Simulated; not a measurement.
## WO₂: single-point calculation (part 1 of 4)

WO₂ (P4₂/mnm, 6 atoms in the cell), computed with DFT PBE+U, spin-orbit coupling, plane waves, PAW, Ueff = 1 eV on W atom 1 d; Ueff = 1 eV on W atom 2 d.

The structure derives from an entry of the Crystallography Open Database. It belongs to a series of runs on one base structure; here: random orbitals: random, high filling. Figures and captions count atoms from 1; the log counts them from 0 in places.

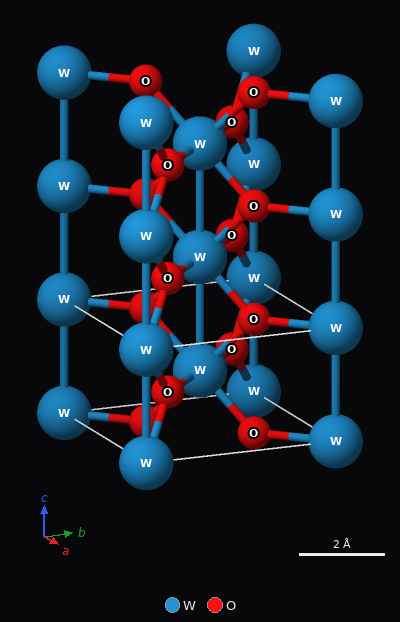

*The structure as given in the input (ball-and-stick view of the cell of the calculation, repeated 1 × 1 × 3, seen slightly off an axis). An atom can appear more than once, as a periodic image.*

## The input
```yaml
crystal:
  lattice:
    - [4.8600002, 0.0, 0.0]
    - [0.0, 4.8600002, 0.0]
    - [0.0, 0.0, 2.77000011]
  atoms:
    - { symbol: W, position: [0.0, 0.0, 0.0], spin: 2.0, spin_axis: [1.0, 0.0, 0.0] }
    - { symbol: W, position: [0.5, 0.5, 0.5], spin: 2.0, spin_axis: [-1.0, 0.0, 0.0] }
    - { symbol: O, position: [0.3, 0.3, 0.0] }
    - { symbol: O, position: [0.2, 0.8, 0.5] }
    - { symbol: O, position: [0.7, 0.7, 0.0] }
    - { symbol: O, position: [0.8, 0.2, 0.5] }
basis:
  ecutwfc: 420
  ecutrho_ratio: 4
kpoints:
  mp_grid: { grid: [4, 4, 7] }
hamiltonian:
  xc: pbe
  hubbard:
    sites:
      - { site: 0, l: d, u_eff: 1.0, starting_ns: [{ occupation_matrix: s0 }] }
      - { site: 1, l: d, u_eff: 1.0, starting_ns: [{ occupation_matrix: s1 }] }
    occupation_matrices:
      s0:
        spinor_matrix:
          - [[0.35199, 0.0], [-0.07923, 0.00838], [0.11896, -0.02418], [0.02334, 0.11176], [0.11348, 0.02191], [0.33199, 0.0], [-0.07923, 0.00838], [0.11896, -0.02418], [0.02334, 0.11176], [0.11348, 0.02191]]
          - [[-0.07923, -0.00838], [0.14637, 0.0], [-0.01235, -0.02597], [-0.12677, 0.0769], [-0.03108, -0.11804], [-0.07923, -0.00838], [0.12637, 0.0], [-0.01235, -0.02597], [-0.12677, 0.0769], [-0.03108, -0.11804]]
          - [[0.11896, 0.02418], [-0.01235, 0.02597], [0.07467, 0.0], [-0.04693, 0.02469], [0.06782, -0.00217], [0.11896, 0.02418], [-0.01235, 0.02597], [0.05467, 0.0], [-0.04693, 0.02469], [0.06782, -0.00217]]
          - [[0.02334, -0.11176], [-0.12677, -0.0769], [-0.04693, -0.02469], [0.30383, 0.0], [-0.08617, 0.09489], [0.02334, -0.11176], [-0.12677, -0.0769], [-0.04693, -0.02469], [0.28383, 0.0], [-0.08617, 0.09489]]
          - [[0.11348, -0.02191], [-0.03108, 0.11804], [0.06782, 0.00217], [-0.08617, -0.09489], [0.17314, 0.0], [0.11348, -0.02191], [-0.03108, 0.11804], [0.06782, 0.00217], [-0.08617, -0.09489], [0.15314, 0.0]]
          - [[0.33199, 0.0], [-0.07923, 0.00838], [0.11896, -0.02418], [0.02334, 0.11176], [0.11348, 0.02191], [0.35199, 0.0], [-0.07923, 0.00838], [0.11896, -0.02418], [0.02334, 0.11176], [0.11348, 0.02191]]
          - [[-0.07923, -0.00838], [0.12637, 0.0], [-0.01235, -0.02597], [-0.12677, 0.0769], [-0.03108, -0.11804], [-0.07923, -0.00838], [0.14637, 0.0], [-0.01235, -0.02597], [-0.12677, 0.0769], [-0.03108, -0.11804]]
          - [[0.11896, 0.02418], [-0.01235, 0.02597], [0.05467, 0.0], [-0.04693, 0.02469], [0.06782, -0.00217], [0.11896, 0.02418], [-0.01235, 0.02597], [0.07467, 0.0], [-0.04693, 0.02469], [0.06782, -0.00217]]
          - [[0.02334, -0.11176], [-0.12677, -0.0769], [-0.04693, -0.02469], [0.28383, 0.0], [-0.08617, 0.09489], [0.02334, -0.11176], [-0.12677, -0.0769], [-0.04693, -0.02469], [0.30383, 0.0], [-0.08617, 0.09489]]
          - [[0.11348, -0.02191], [-0.03108, 0.11804], [0.06782, 0.00217], [-0.08617, -0.09489], [0.15314, 0.0], [0.11348, -0.02191], [-0.03108, 0.11804], [0.06782, 0.00217], [-0.08617, -0.09489], [0.17314, 0.0]]
      s1:
        spinor_matrix:
          - [[0.04723, 0.0], [-0.01868, 0.05178], [0.00311, 0.02669], [0.04108, -0.04686], [-0.06716, -0.0068], [-0.02723, 0.0], [0.01868, -0.05178], [-0.00311, -0.02669], [-0.04108, 0.04686], [0.06716, 0.0068]]
          - [[-0.01868, -0.05178], [0.17024, 0.0], [0.07951, -0.10958], [-0.05987, 0.00669], [-0.01394, 0.15364], [0.01868, 0.05178], [-0.15024, 0.0], [-0.07951, 0.10958], [0.05987, -0.00669], [0.01394, -0.15364]]
          - [[0.00311, -0.02669], [0.07951, 0.10958], [0.25815, 0.0], [-0.1111, 0.12205], [-0.09828, -0.02132], [-0.00311, 0.02669], [-0.07951, -0.10958], [-0.23815, 0.0], [0.1111, -0.12205], [0.09828, 0.02132]]
          - [[0.04108, 0.04686], [-0.05987, -0.00669], [-0.1111, -0.12205], [0.3185, 0.0], [-0.13032, -0.03082], [-0.04108, -0.04686], [0.05987, 0.00669], [0.1111, 0.12205], [-0.2985, 0.0], [0.13032, 0.03082]]
          - [[-0.06716, 0.0068], [-0.01394, -0.15364], [-0.09828, 0.02132], [-0.13032, 0.03082], [0.25589, 0.0], [0.06716, -0.0068], [0.01394, 0.15364], [0.09828, -0.02132], [0.13032, -0.03082], [-0.23589, 0.0]]
          - [[-0.02723, 0.0], [0.01868, -0.05178], [-0.00311, -0.02669], [-0.04108, 0.04686], [0.06716, 0.0068], [0.04723, 0.0], [-0.01868, 0.05178], [0.00311, 0.02669], [0.04108, -0.04686], [-0.06716, -0.0068]]
          - [[0.01868, 0.05178], [-0.15024, 0.0], [-0.07951, 0.10958], [0.05987, -0.00669], [0.01394, -0.15364], [-0.01868, -0.05178], [0.17024, 0.0], [0.07951, -0.10958], [-0.05987, 0.00669], [-0.01394, 0.15364]]
          - [[-0.00311, 0.02669], [-0.07951, -0.10958], [-0.23815, 0.0], [0.1111, -0.12205], [0.09828, 0.02132], [0.00311, -0.02669], [0.07951, 0.10958], [0.25815, 0.0], [-0.1111, 0.12205], [-0.09828, -0.02132]]
          - [[-0.04108, -0.04686], [0.05987, 0.00669], [0.1111, 0.12205], [-0.2985, 0.0], [0.13032, 0.03082], [0.04108, 0.04686], [-0.05987, -0.00669], [-0.1111, -0.12205], [0.3185, 0.0], [-0.13032, -0.03082]]
          - [[0.06716, -0.0068], [0.01394, 0.15364], [0.09828, -0.02132], [0.13032, -0.03082], [-0.23589, 0.0], [-0.06716, 0.0068], [-0.01394, -0.15364], [-0.09828, 0.02132], [-0.13032, 0.03082], [0.25589, 0.0]]
    ns_hold: { iters: 12 }
scf:
  occupations: { method: gaussian, width: 0.05 }
  lower_state_search: "off"
  max_iter: 150
output:
  forces: true
  stress: true
  eigenvalues: true
  populations: true
  hubbard: { sites: [{ site: 0, l: d }, { site: 1, l: d }] }
  write_density: true
  write_potential: true
  elf: true
  volumetric_format: npy
magnetization:
  noncollinear: true
  spin_orbit: true
```

Run on 8 threads of Arm Neoverse V1, 24 GiB of memory available, shared host.

Launched with:
```bash
dft run input.yaml --threads 8 --pin off --max-ram 12288MiB --backend cpu --events-out ev --progress --plain --runs-dir out
```

## What the program printed
```
Warning: crystal.symmetry: narrowed to the stabiliser of the occupation matrices — unitary ops 4 → 2, anti-unitary 4 → 0; lowered by the specified shells (site 0, l: d), (site 1, l: d); largest admitted image defect 1.1e-16, smallest excluded 2.5e-1 — at a splitting's scale: the group the occupation matrices' own texture admits
Warning: output.stress: scf.convergence.dr2_threshold = 1e-7 eV (the SCF's general default) is looser than the 6e-10 eV advised for a printed stress (1e-10 eV for each atom of the cell: 6). What an SCF threshold leaves in a stress goes as its square root, and in the free energy as the threshold itself, and one threshold admits the most on a small cell: of the crystals measured, under no hybrid functional and no lock of the moments, on runs that ended without the residual-converged pass, on stresses that held no estimate of that error, the worst erred by over 100 MPa in a component at 1e-7 eV an atom and by under 5 at 1e-10. Set scf.convergence.dr2_threshold to 6e-10 eV or tighter. The threshold is an SCF's pass mark: one that does not reach it within its budget of iterations ends unconverged, or closes short of it on a stop that the run arms, and scf.convergence.dr2_threshold's page says what that costs each kind of run
W: projections on atomic orbitals take those of the free atom [Kr 4d10 4f14] 5s2 5p6 5d4 6s2, of charge +0.00 (hamiltonian.pseudopotentials.projection_atoms); the dataset's partial waves leave at most 1.4e-6 of an orbital's norm unspanned inside its sphere
O: projections on atomic orbitals take those of the free atom [He] 2s2 2p4, of charge +0.00 (hamiltonian.pseudopotentials.projection_atoms); the dataset's partial waves leave at most 1.5e-11 of an orbital's norm unspanned inside its sphere
Engine: dft, aarch64-unknown-linux-gnu
Pseudopotentials: kind: paw_fr
Pseudopotential: W, paw_fr, valence charge 14, recommended cutoff 420 eV (normal), W.paw#standard-fr
Pseudopotential: O, paw_fr, valence charge 6, recommended cutoff 420 eV (normal), O.paw#standard-fr
Functional definition: PBE
  parameter kappa = 0.804
  parameter beta = 0.06672455060314922
  exchange = pbe_x(kappa = kappa, mu = beta*pi^2/3)
  correlation = pbe_c(beta = beta)
Crystal: 6 atoms, lattice volume = 65.426 Å³
Basis set: ecut = 420 eV, 1293 PW (Γ), exchange–correlation on 72×72×40 points (8 copies of the dense FFT grid, shifted against one another)
Bands: 64, of which v1, the nominal top of the filled ones, is band 52 counted from 1 (51 counted from 0)
Symmetry: 2 space group operations
k-points: 58 of 112
Projection manifold: j_resolved (fully-relativistic pseudo-atomic orbitals)
Non-local potential: W, projectors of the file, l = 0: 3, l = 1: 4, l = 2: 4, l = 3: 2
Non-local potential: O, projectors of the file, l = 0: 2, l = 1: 4, l = 2: 2
PAW form: soft (Blöchl's): semilocal exchange-correlation on the pseudo side does not see the compensation charge
PAW one-centre angular grid: W, 590 points (default); XC on 64 Gauss nodes
PAW one-centre angular grid: O, 110 points (default); XC on 64 Gauss nodes
Initial density: superposition of atomic densities (chi_scale 0.1, normalization cell, long waves kept (reshape's long-wave potential 0.00 eV rms))
Starting moments: Σ|m| = 4 μB on 2 of 6 sites
Initial wavefunctions: pseudopotential atomic-orbital guess
Functional: x = pbe(κ = 0.804, μ = 0.2195149727645171), c = pbe(β = 0.06672455060314922)
```

The run behind this (6 atoms in its input) needed 3.1 min of wall time on 8 threads of Arm Neoverse V1. The machine was shared, and the program was a development build.
